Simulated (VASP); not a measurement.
**Energy of CsH along an even scaling of the cell**

System: CsH (2 atoms in the cell).
Method: Kohn-Sham DFT of a periodic cell, PBE, VASP PAW PBE potentials, recommended, no spin polarisation (VASP 6.6.1).

The 7 runs differ only in the geometry, by an even scaling of the cell at fixed fractional positions. The structure derives from a Materials Project entry.

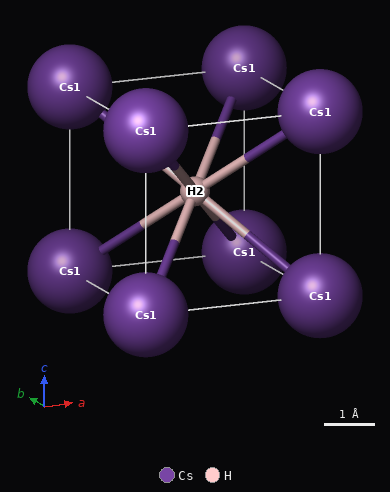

Figure 1. The structure of run 4 (ball-and-stick view of the cell of the calculation, seen slightly off an axis; atoms are numbered from 1 in the order of the input).

**INCAR of run 4**
```
PREC = Accurate
ENCUT = 520
EDIFF = 1E-7
ISMEAR = -1
SIGMA = 0.05
LREAL = F
LASPH = T
NELM = 60
ALGO = Normal
ISIF = 2
LWAVE = F
LCHARG = T
GGA = PE
LELF = T
LVHAR = T
NBANDS = 12
```

**KPOINTS of run 4**
```
Automatic mesh
0
Gamma
  7 7 7
```

**POSCAR of run 4**
```
CsH
1.0
    3.8184085400      0.0000000000      0.0000000000
    0.0000000000      3.8184085400      0.0000000000
    0.0000000000      0.0000000000      3.8184085400
Cs H
1 1
Direct
    0.0000000000      0.0000000000      0.0000000000
    0.5000000000      0.5000000000      0.5000000000
```

Command:
```bash
cat potpaw_PBE.64/Cs_sv/POTCAR potpaw_PBE.64/H/POTCAR > POTCAR
mpirun -np 1 vasp_std > vasp.out
```

Run 5 has the same physical settings and fractional positions; its lattice vectors (Å) are:
```
   3.843697    0.000000    0.000000
   0.000000    3.843697    0.000000
   0.000000    0.000000    3.843697
```

**Results, with one run withheld**

| run | volume per atom (Å³) | free energy per atom, from the lowest run given (meV) | pressure (GPa) | gap on the mesh (eV) |
| --- | --- | --- | --- | --- |
| 1 | 26.166 | 10.62 | 1.37 | 3.18 |
| 2 | 26.723 | 6.37 | 1.01 | 3.16 |
| 3 | 27.280 | 3.29 | 0.69 | 3.10 |
| 4 | 27.837 | 1.27 | 0.40 | 3.05 |
| 5 | 28.393 | ? | ? | ? |
| 6 | 28.950 | 0.00 | −0.09 | 2.94 |
| 7 | 29.507 | 0.57 | −0.30 | 2.90 |

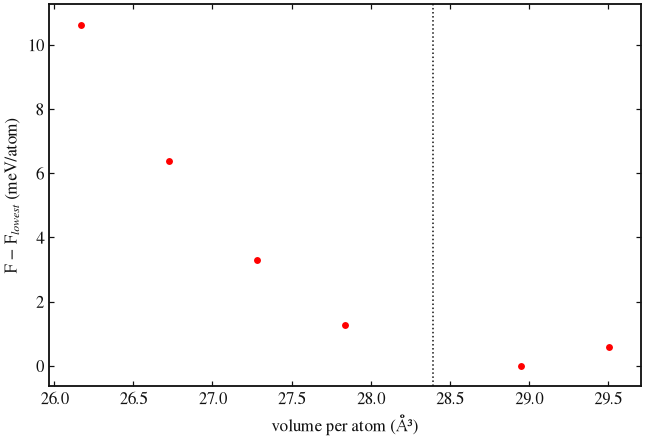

Figure 2. Free energy per atom of the runs given; the dotted line marks run 5.

Estimate the energy of run 5 from the others.

A cubic polynomial in V^(−2/3) (the Birch–Murnaghan form), fitted to the 6 runs given, misses them by under 0.01 meV per atom. With x = V^(−2/3) − 0.10922 Å⁻², it reads F = 1.6616 + 1200 x + 2.1419e+05 x² + 2.7415e+05 x³ (meV per atom). At run 5 it gives 0.21 meV per atom, and the run itself gives 0.21. The slope of the fit gives a pressure −dF/dV of 0.18 GPa there, and the run prints 0.14 GPa. The fit has its minimum at 28.812 Å³ per atom, where V d²F/dV² gives 11.9 GPa: the bulk modulus at this level, since symmetry fixes the shape and the positions. The gap on the mesh goes, without turning, from 3.18 eV in run 1 to 2.90 eV in run 7; run 5 has 3.00 eV. These are gaps of this functional on this mesh, which can miss the band edges; they aren't the measured gap.

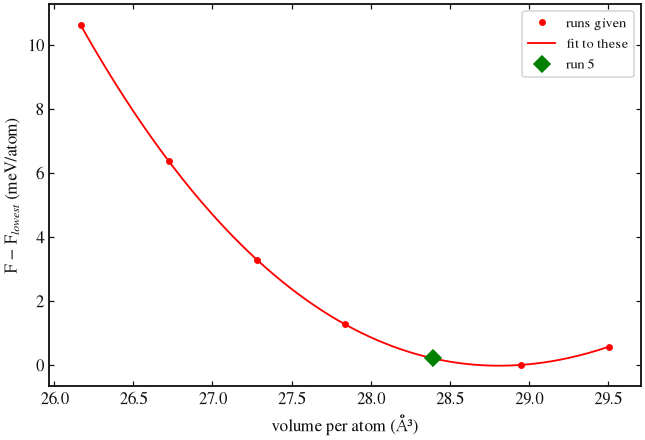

Figure 3. The fit and the withheld run.

**OSZICAR and lines of OUTCAR (run 5)**
```
N       E                     dE             d eps       ncg     rms          rms(c)
DAV:   1     0.434831996533E+02    0.43483E+02   -0.42005E+03   480   0.701E+02
DAV:   2    -0.205872446736E+01   -0.45542E+02   -0.42921E+02   604   0.115E+02
DAV:   3    -0.518626146498E+01   -0.31275E+01   -0.31232E+01   584   0.324E+01
DAV:   4    -0.520689577165E+01   -0.20634E-01   -0.20633E-01   548   0.301E+00
DAV:   5    -0.520696721967E+01   -0.71448E-04   -0.71447E-04   604   0.190E-01    0.351E+00
DAV:   6    -0.457159228287E+01    0.63537E+00   -0.61037E-01   552   0.280E+00    0.143E+00
DAV:   7    -0.443601388945E+01    0.13558E+00   -0.58603E-01   552   0.265E+00    0.593E-01
DAV:   8    -0.445437755802E+01   -0.18364E-01   -0.65013E-02   508   0.952E-01    0.367E-01
DAV:   9    -0.444724539388E+01    0.71322E-02   -0.12350E-02   560   0.400E-01    0.661E-02
DAV:  10    -0.444727220697E+01   -0.26813E-04   -0.13357E-03   544   0.142E-01    0.207E-02
DAV:  11    -0.444728027846E+01   -0.80715E-05   -0.30710E-05   576   0.280E-02    0.117E-02
DAV:  12    -0.444728558648E+01   -0.53080E-05   -0.69084E-06   572   0.115E-02    0.936E-03
DAV:  13    -0.444728537964E+01    0.20684E-06   -0.43767E-06   512   0.718E-03    0.138E-03
DAV:  14    -0.444728550203E+01   -0.12239E-06   -0.18617E-07   584   0.195E-03    0.707E-04
DAV:  15    -0.444728561094E+01   -0.10892E-06   -0.39116E-08   440   0.103E-03    0.394E-04
DAV:  16    -0.444728560756E+01    0.33820E-08   -0.70700E-09   272   0.245E-04
   1 F= -.44472856E+01 E0= -.44472856E+01  d E =-.101185E-09
[... from OUTCAR:]
  free energy    TOTEN  =        -4.44728561 eV
  energy without entropy =       -4.44728561  energy(sigma->0) =       -4.44728561
 E-fermi :   1.3913     XC(G=0):  -7.8626     alpha+bet : -7.6315
  free  energy   TOTEN  =        -4.4472856076 eV
  energy  without entropy=       -4.4472856075  energy(sigma->0) =       -4.44728561
```

Wall times with 2 atoms in the input: PBE single point, 5.5 s; PBE equation of state (6 runs), 5.6 to 8 s each. They ran on one MPI rank of Intel Xeon 6975P-C (Granite Rapids). This isn't a like-for-like benchmark. The hosts were shared with other jobs, which can slow a run.
